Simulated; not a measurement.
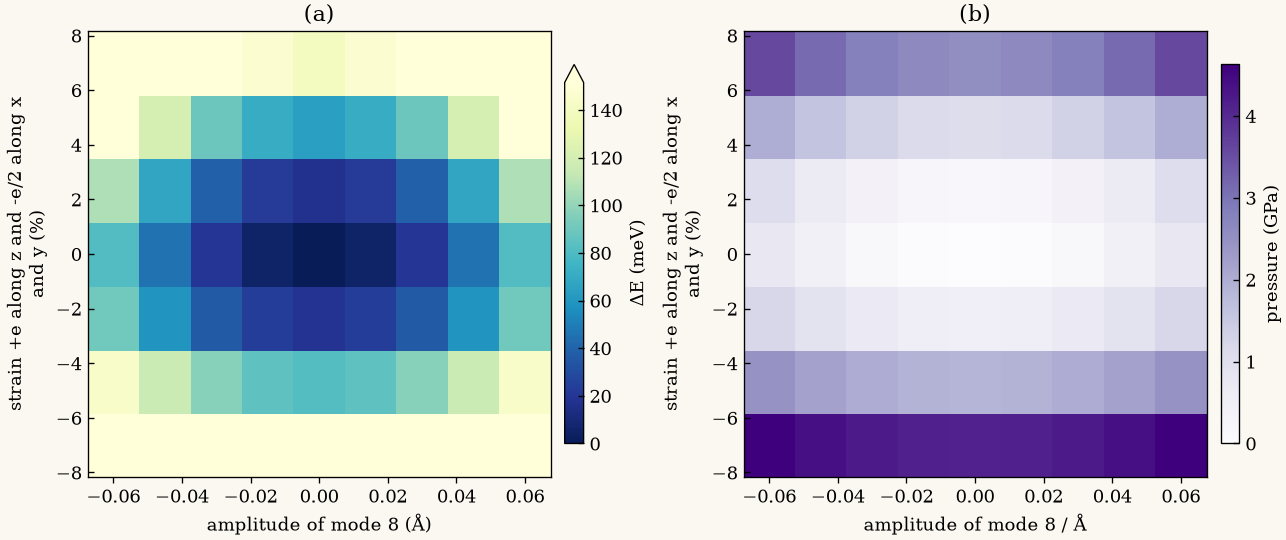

MgO (P6_3/mmc, No. 194; 4 atoms in the cell). The energy is mapped over a normal mode and a strain (zone-centre modes of the 4-atom cell of this scan) (x along [1 0 0], y along [1 2 0], z along [0 0 1] of the conventional cell). First axis: amplitude of mode 8 (477 cm⁻¹), largest displacement in the unstrained cell. Second axis: strain +e along z and -e/2 along x and y. Nothing is relaxed (the pattern is fixed in fractional coordinates). Grid: 9 × 7 points; 35 points were computed and 28 follow by symmetry. Points are written as (first, second). Energies: meV per cell, counted from the lowest grid point. The calculation used an electronic-structure code, DFT PBE, scalar-relativistic, plane waves, PAW. Settings: cutoff 520 eV, k-mesh 9×9×6 in the order of the run's cell vectors, gaussian smearing 0.05 eV, no spin polarisation.

Panel (a) is the energy; panel (b) is the computed pressure, in GPa.

Drawn: one coloured cell a grid point, one colour for all values above the top of the scale.

How does the pressure vary over the map, and what is it at the lowest grid point?

Answer. It runs from 0.00 GPa at (0.000 Å, 0.00 %) to 4.63 GPa at (−0.060 Å, −7.00 %). At the lowest grid point, (0.000 Å, 0.00 %), it is 0.00 GPa.

PAW datasets: the set soft_1.

Time and hardware: the run behind this (4 atoms in its input) took 12 min (wall time) on one thread of Arm Neoverse N1. Command: `dft run input.yaml --threads 1 --pin off --max-ram 2048MiB --backend cpu --events-out ev --progress --plain --runs-dir out`. The host was shared, so the time is rough. The program was a development build.
